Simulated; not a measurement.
# What a change does: band-structure calculation on C

System: C (Fd-3m, 2 atoms in the cell).
Method of the first run: DFT, PBE, plane waves, PAW, no spin polarisation.

The structure derives from an entry of the Crystallography Open Database. The geometry comes from this level: r2SCAN. Text and figures count atoms from 1; the logs count them from 0 in places.

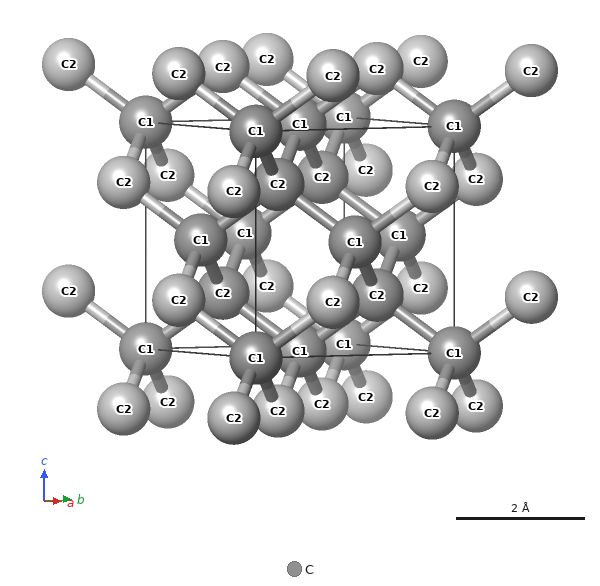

Figure 1. The structure as given in the input (ball-and-stick view of the cell 4 times as large as that of the calculation, set on its symmetry axes, seen at an oblique angle; neighbours outside the cell are drawn fainter; atoms are numbered from 1 in the order of the input).

## Input, the first run
```yaml
crystal:
  lattice:
    - [0.0, 1.7801243556, 1.7801243556]
    - [1.7801243556, 0.0, 1.7801243556]
    - [1.7801243556, 1.7801243556, 0.0]
  atoms:
    - { symbol: C, position: [0.0, 0.0, 0.0] }
    - { symbol: C, position: [0.25, 0.25, 0.25] }
kpoints:
  mp_grid: { grid: [12, 12, 12] }
  band_path:
    path:
      - [0.0, 0.0, 0.0]
      - [0.5, 0.0, 0.5]
      - [0.625, 0.25, 0.625]
      - [0.375, 0.375, 0.75]
      - [0.5, 0.5, 0.5]
      - [0.5, 0.25, 0.75]
      - [0.0, 0.363281, 0.363281]
    npoints: 1
hamiltonian:
  xc: pbe
scf:
  occupations: { method: fixed }
  n_extra_bands: 4
output:
  forces: true
  stress: true
  eigenvalues: true
```

Command:
```bash
dft run input.yaml --threads 2 --pin off --max-ram 3686MiB --backend cpu --events-out ev --progress --plain --runs-dir out
```

Hardware: 2 threads of Intel Xeon @ 2.50GHz (Skylake/Cascade Lake), 189 GiB of memory available, shared host.

## Output, shortened to warnings, some set-up lines, iterations and results (the first run)
```
Basis set: ecut = 420 eV, 229 PW (Γ), exchange–correlation on 36×36×36 points (8 copies of the dense FFT grid, shifted against one another)
Symmetry: 48 space group operations
k-points: 72 of 1728
Initial density: superposition of atomic densities (neutral atoms: chi_scale 0, normalization atom), corrected by the library's trained network
[...]
SCF iter   1: F=—  HF=-501.614277 eV  |F-HF|=—  |Δ(HF+E_count)|=         —  Δρ=1.73e-3  dr2=7.67e-5  ethr=1.77e-3  ⟨swp⟩=3.9  Hψ=3427  notcnv=0  defer=112
SCF iter   2: F=—  HF=-501.614325 eV  |F-HF|=—  |Δ(HF+E_count)|=   4.80e-5  Δρ=8.73e-4  dr2=1.81e-5  ethr=9.59e-7  ⟨swp⟩=2.1  Hψ=1506  notcnv=0  defer=132
SCF iter   3: F=—  HF=-501.614384 eV  |F-HF|=—  |Δ(HF+E_count)|=   5.84e-5  Δρ=8.87e-5  dr2=6.50e-7  ethr=2.26e-7  ⟨swp⟩=2.1  Hψ=931  notcnv=0  defer=143
SCF iter   4: F=-501.614383 eV  HF=-501.614383 eV  |F-HF|=1.67e-8  |Δ(HF+E_count)|=   1.39e-7  Δρ=1.45e-5  dr2=5.58e-9  ethr=8.13e-9  ⟨swp⟩=2.3  Hψ=867  notcnv=0  defer=143
SCF iter   5: F=-501.614383 eV  HF=-501.614383 eV  |F-HF|=7.49e-11  |Δ(HF+E_count)|=   1.78e-8  Δρ=3.64e-6  dr2=9.70e-10  ethr=6.98e-11  ⟨swp⟩=2.2  Hψ=824  notcnv=0  defer=143
SCF iter   6: F=-501.614383 eV  HF=-501.614383 eV  |F-HF|=1.63e-11  |Δ(HF+E_count)|=  1.94e-10  Δρ=7.54e-7  dr2=4.68e-11  ethr=1.21e-11  ⟨swp⟩=3.9  Hψ=2868  notcnv=0
SCF 1 converged in 6 iterations: F = -501.614383 eV  dr2 = 4.68e-11
NSCF: frozen V_eff on 7 k-points
SCF converged after 6 iterations
Free energy (F): -501.614383 eV
Harris-Foulkes:  -501.614383 eV  (|F-HF|=1.63e-11)
Internal energy: -501.614383 eV  (E = F + TS)
E sigma→0 (E₀):  -501.614383 eV
Fermi energy:    13.415044 eV
--- Per-component energies (eV) ---
  E_band       = 35.227483
  E_kinetic    = 184.913126
  E_local      = -122.001540  (includes V_loc(G=0)·N_el)
  E_nonlocal   = 53.383844
  E_hartree    = 26.692174
  E_xc         = -97.529359
  E_vxc        = -121.085807  (∫ρ·V_xc dr)
  E_paw        = -198.476855  (= ΣΔE_a)
  E_vpaw       = -13.366563  (= ΣTr[D̂ρ^β])
  E_aug_tail   = 0.000017  (compensation charges beyond the density's cutoff)
  E_ewald      = -348.595790
  E_smearing   = -0.000000  (= −TS)
  E_closure    = -0.000000  (closes the sum)
  Σ components = -501.614383   (vs F -501.614383, Δ=0.00e0)
--- Forces (eV/Å), atoms counted from 1 ---
  atom   1  C      0.00000000    -0.00000000     0.00000000
  atom   2  C     -0.00000000    -0.00000000    -0.00000000
  max |Σ_I F_I| component: 9.37e-17 eV/Å
--- Stress (GPa, compression-positive) ---
        4.204790       0.000000      -0.000000
       -0.000000       4.204790       0.000000
        0.000000       0.000000       4.204790
  P = ⅓ Tr σ = 4.2048 GPa (42.048 kbar)
```

The second run used a changed input.

## The two runs side by side

| quantity | the first run | the second run |
| --- | --- | --- |
| outcome | converged | converged |
| free energy per atom (eV) | −250.8072 | −251.5558 |
| gap on the mesh (eV) | 4.17 | 4.39 |
| pressure (GPa) | 4.20 | 0.02 |
| largest force (eV/Å) | 0.000 | 0.000 |
| SCF iterations | 6 | 6 |
| irreducible k-points | 72 | 72 |
| plane waves at Γ | 229 | 283 |
| wall time (shared host) | 1.8 s | 3.6 s |

Which change of the input explains these differences?

The change (lines with − go, lines with + come):
```diff
-  xc: pbe
+  xc: r2scan
```

The total energies belong to different methods, so their difference says nothing on which is more stable or more accurate. The gap on the mesh goes from 4.17 to 4.39 eV. The pressure goes from 4.20 to 0.02 GPa. The functional changes from PBE to r2SCAN. The number of SCF iterations is the same. The default cutoff goes from 420 to 500 eV with the change. The plane waves at Γ go from 229 to 283.

## Output, shortened to warnings, some set-up lines, iterations and results (the second run)
```
Basis set: ecut = 500 eV, 283 PW (Γ), exchange–correlation on 80×80×80 points (64 copies of the dense FFT grid, shifted against one another)
Symmetry: 48 space group operations
k-points: 72 of 1728
Initial density: superposition of atomic densities (neutral atoms: chi_scale 0, normalization atom), corrected by the library's trained network
[...]
SCF iter   1: F=—  HF=-503.055216 eV  |F-HF|=—  |Δ(HF+E_count)|=         —  Δρ=8.87e-3  dr2=2.39e-3  dr2_τ=3.87e-1  ethr=1.77e-3  ⟨swp⟩=4.0  Hψ=3485  notcnv=0  defer=100
SCF iter   2: F=—  HF=-503.111462 eV  |F-HF|=—  |Δ(HF+E_count)|=   5.62e-2  Δρ=5.57e-3  dr2=9.68e-4  dr2_τ=5.84e-5  ethr=2.99e-5  ⟨swp⟩=2.7  Hψ=1659  notcnv=0  defer=138
SCF iter   3: F=—  HF=-503.111489 eV  |F-HF|=—  |Δ(HF+E_count)|=   2.74e-5  Δρ=1.84e-3  dr2=1.14e-4  dr2_τ=1.63e-5  ethr=1.21e-5  ⟨swp⟩=3.0  Hψ=972  notcnv=0  defer=141
SCF iter   4: F=—  HF=-503.111521 eV  |F-HF|=—  |Δ(HF+E_count)|=   3.21e-5  Δρ=3.69e-4  dr2=4.59e-6  dr2_τ=3.05e-7  ethr=1.43e-6  ⟨swp⟩=1.7  Hψ=705  notcnv=0  defer=7
SCF iter   5: F=—  HF=-503.111524 eV  |F-HF|=—  |Δ(HF+E_count)|=   2.94e-6  Δρ=9.03e-5  dr2=2.78e-7  dr2_τ=3.09e-8  ethr=5.74e-8  ⟨swp⟩=1.4  Hψ=665  notcnv=0
SCF iter   6: F=-503.111524 eV  HF=-503.111524 eV  |F-HF|=8.63e-10  |Δ(HF+E_count)|=   1.61e-7  Δρ=5.86e-6  dr2=1.13e-9  dr2_τ=1.65e-10  ethr=1.25e-9  ⟨swp⟩=5.3  Hψ=2945  …
SCF 1 converged in 6 iterations: F = -503.111524 eV  dr2 = 1.13e-9
NSCF: frozen V_eff on 7 k-points
SCF converged after 6 iterations
Free energy (F): -503.111524 eV
Harris-Foulkes:  -503.111524 eV  (|F-HF|=8.63e-10)
Internal energy: -503.111524 eV  (E = F + TS)
E sigma→0 (E₀):  -503.111524 eV
Fermi energy:    13.387407 eV
--- Per-component energies (eV) ---
  E_band       = 30.781257
  E_kinetic    = 184.521287
  E_local      = -120.750043  (includes V_loc(G=0)·N_el)
  E_nonlocal   = 52.587464
  E_hartree    = 26.605284
  E_xc         = -95.962047
  E_vxc        = -132.609441  (∫ρ·V_xc dr)
  E_paw        = -201.468138  (= ΣΔE_a)
  E_vpaw       = -13.175668  (= ΣTr[D̂ρ^β])
  E_aug_tail   = 0.000008  (compensation charges beyond the density's cutoff)
  E_vtau       = 6.997154  (kinetic-family band-sum trace: ∫τ·v_τ [+ j·A + Jᵃ·Aᵃ] dr)
  E_ewald      = -348.595790
  E_core_change = -0.049547  (= ΣΔE_core)
  E_smearing   = -0.000000  (= −TS)
  E_closure    = 0.000000  (closes the sum)
  Σ components = -503.111524   (vs F -503.111524, Δ=0.00e0)
--- Forces (eV/Å), atoms counted from 1 ---
  atom   1  C      0.00000000     0.00000000     0.00000000
  atom   2  C     -0.00000000     0.00000000     0.00000000
  max |Σ_I F_I| component: 1.16e-16 eV/Å
--- Stress (GPa, compression-positive) ---
        0.017844       0.000000      -0.000000
       -0.000000       0.017844       0.000000
        0.000000       0.000000       0.017844
  P = ⅓ Tr σ = 0.0178 GPa (0.178 kbar)
```
